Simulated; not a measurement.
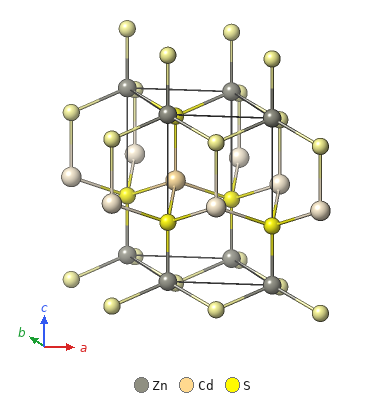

The figure gives a ball-and-stick picture of the atoms, viewed slightly off an axis. Lines trace the edges of the conventional unit cell. Atoms just outside the outline that bond to atoms inside are added, in fainter colours.

Sticks mark Cd–S up to 3.20 Å, S–Zn up to 2.95 Å (cut-off distances).

**Count the atoms and give the formula.**

ZnCdS2. The cell holds 1 Zn, 1 Cd, 2 S, counting shared atoms by their share.

**What are the neighbours of Cd?**

Four S in a distorted tetrahedral arrangement.

**What is Zn bonded to?**

Each Zn has four S in a tetrahedral arrangement.

**Describe the connectivity.**

The bonds build a three-dimensional framework.

The model was built from a structure listed in the Materials Project. The picture shows the end point of a geometry optimisation with DFT, PBE, plane waves, PAW.

Time and hardware: the PBE relaxation behind this (4 atoms in its input) needed 8.2 s (wall time) on 2 threads of Arm Neoverse V2, with a peak memory of 0.35 GiB. The host was shared, and the program was a development build.
